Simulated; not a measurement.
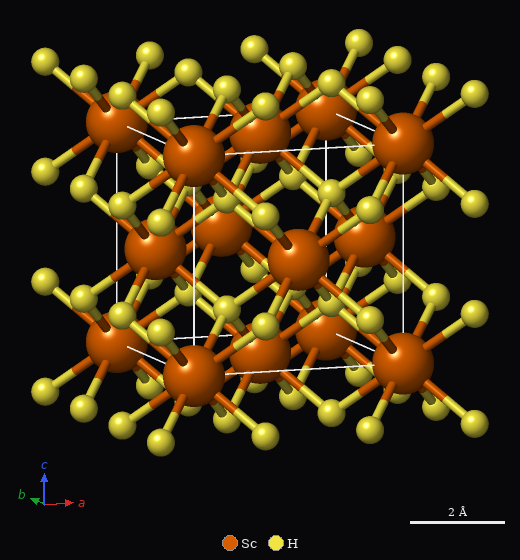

The starting point is crystalline ScH2 (set up in Fm-3m). The picture is a ball-and-stick view of the conventional cell (2 times the calculation's cell), seen slightly off an axis. Lengths and directions refer to the drawn axes.

Computed with DFT r2SCAN, scalar-relativistic, plane waves, PAW. Set-up: plane-wave cutoff 500 eV; k-point mesh 10 × 10 × 8; occupations gaussian; smearing width 0.1 eV; no spin polarisation.

Change: Equal strain along all axes, −3.0 %, is applied. Symmetry leaves the atoms no freedom, so this is a single point.

Input
```yaml
crystal:
  lattice:
    - [2.3102653554, 2.3102653554, 0.0]
    - [-2.3102653554, 2.3102653554, 0.0]
    - [0.0, 0.0, 4.6205307107]
  atoms:
    - { symbol: Sc, position: [0.0, 0.0, 0.0] }
    - { symbol: Sc, position: [0.5, 0.5, 0.5] }
    - { symbol: H, position: [0.0, 0.5, 0.75] }
    - { symbol: H, position: [0.5, 0.0, 0.75] }
    - { symbol: H, position: [0.5, 0.0, 0.25] }
    - { symbol: H, position: [0.0, 0.5, 0.25] }
basis:
  ecutwfc: 500
kpoints:
  mp_grid: { grid: [10, 10, 8] }
hamiltonian:
  xc: r2scan
scf:
  occupations: { method: gaussian, width: 0.1 }
output:
  forces: true
  stress: true
  eigenvalues: true
```

Question: What is the effect?

Answer: It costs 24.9 meV per atom. Pressure: 0.0 GPa before, 10.9 GPa after. All forces vanish by symmetry. Among the bonded contacts that change: H–Sc 2.063 → 2.001 Å. The space group stays Fm-3m (No. 225).

The changed structure in the same view:

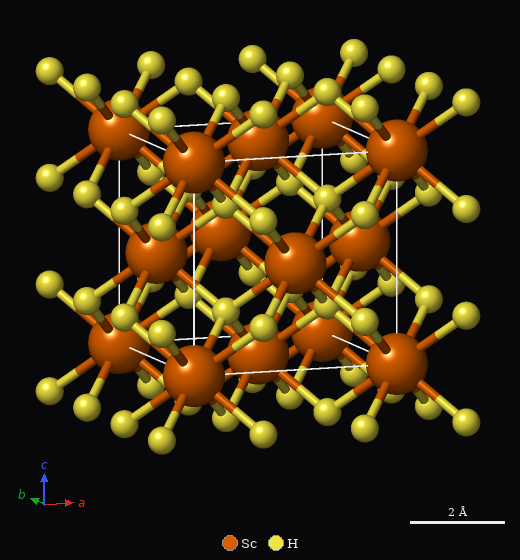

Timing: of two of the runs behind this (r2SCAN single point; inputs of 6 atoms), the shorter needed 10 s of wall time and the longer 11 s, on one thread (processor not recorded). The program was a development build.
